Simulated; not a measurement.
Input file:

```
crystal:
  lattice:
    - [6.8104047949, 0.0, 0.0]
    - [0.0, 6.8104047949, 0.0]
    - [0.0, 0.0, 4.3585343605]
  atoms:
    - { symbol: Ca, position: [0.0, 0.0, 0.0] }
    - { symbol: Ca, position: [0.5, 0.5, 0.5] }
    - { symbol: Br, position: [0.8018890989, 0.1981109011, 0.5] }
    - { symbol: Br, position: [0.6981109011, 0.6981109011, 0.0] }
    - { symbol: Br, position: [0.3018890989, 0.3018890989, 0.0] }
    - { symbol: Br, position: [0.1981109011, 0.8018890989, 0.5] }
kpoints:
  mp_grid: { grid: [4, 4, 6] }
  band_path:
    path:
      - [0.0, 0.0, 0.0]
      - [0.0, 0.5, 0.0]
      - [0.5, 0.5, 0.0]
      - [0.0, 0.0, 0.5]
      - [0.0, 0.5, 0.5]
      - [0.5, 0.5, 0.5]
    npoints: 1
hamiltonian:
  xc: r2scan
scf:
  occupations: { method: fixed }
  n_extra_bands: 5
output:
  forces: true
  stress: true
  eigenvalues: true
  write_density: true
  write_potential: true
  elf: true
  volumetric_format: npy
```

Launched as:

```sh
dft run input.yaml --threads 4 --pin off --max-ram 5529MiB --backend cpu --events-out ev --progress --plain --runs-dir out
```

Below, planes, directions and counts refer to the conventional cell (a = 6.81 Å, b = 6.81 Å, c = 4.36 Å, α = 90.00°, β = 90.00°, γ = 90.00°).

Space group P4₂/mnm; a cell that goes back to a database of computed crystals (as listed there, or changed since), not necessarily the ambient phase; started from the database structure prototype, which need not be the ambient phase.

Theory: DFT, r2SCAN, plane waves, PAW.

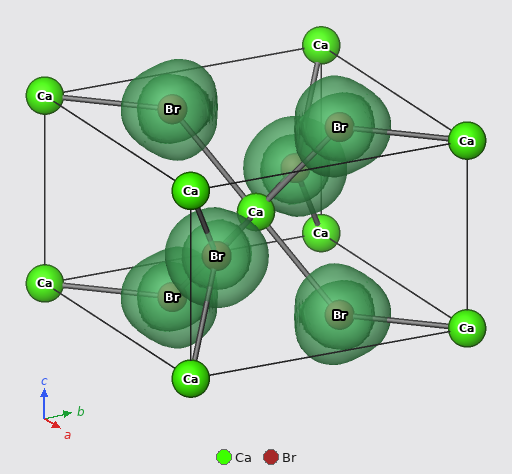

CaBr2. Isosurface of the electron localisation function at 0.85 (green), seen at an oblique angle. Core shells and regions of very low density are left out. Sticks mark near contacts.

Core electrons are frozen (PAW), and the valence fields are smoothed inside the atomic spheres.

> Where are the electrons localised?

At this value the surface marks out four regions wrapped around Br (the valence shell of each), counted in one cell of 6 atoms. Any copies at cell faces, edges or corners count once.

Values along some short contacts:
Ca–Br (2.90 Å): the ELF is about 0.35 at the midpoint; a closed-shell, largely ionic contact.

Timing: the r2SCAN single point behind this (6 atoms in its input) took 6.1 s of wall time on 4 threads of Arm Neoverse V2, with a peak memory of 0.79 GiB. The host was shared, so the time is rough. The program was a development build.
